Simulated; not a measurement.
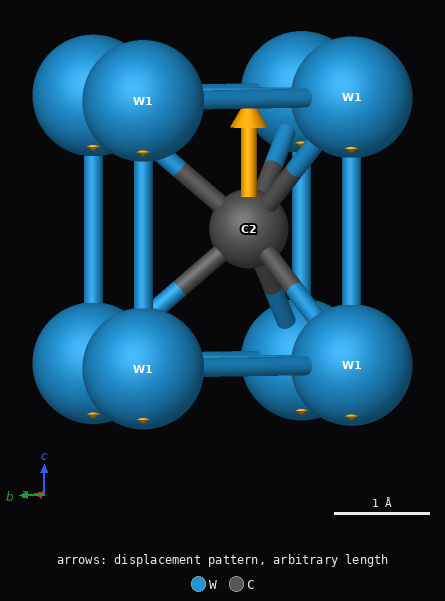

Phonons of a crystal of WC relaxed at 15 GPa, at the zone centre. The optical levels lie at 614, 639 (×2) cm⁻¹. One mode is drawn. The orange arrows give the relative displacements of the atoms. The picture is a ball-and-stick view of the cell of the calculation, seen from a free direction.

These are results of DFT PBE, scalar-relativistic, plane waves, PAW, not measurements. Set-up: plane-wave cutoff 420 eV; k-point mesh 18 × 18 × 14; occupations fermi dirac; smearing width 0.15 eV; target pressure 15 GPa; no spin polarisation.

The frequencies depend somewhat on the k-mesh and the smearing.

Question: Which of these frequencies is the drawn mode's?

Answer: The level at 614 cm⁻¹. This is the A₂″ mode, the lowest optical level, infrared-active by symmetry. The C sublattice moves against the W sublattice, along c; the kinetic energy is shared as C 94 %, W 6 %. In this calculation the crystal has no gap, so free carriers would screen its infrared response.

Timing: the PBE phonon run behind this took 91 s on one thread of AMD EPYC 7R43 (Zen 3), with a peak memory of 0.87 GiB. Command: `dft run input.yaml --threads 1 --pin off --max-ram 3072MiB --backend cpu --events-out ev --progress --plain --runs-dir out`. The host was shared with other jobs. The program was a development build.
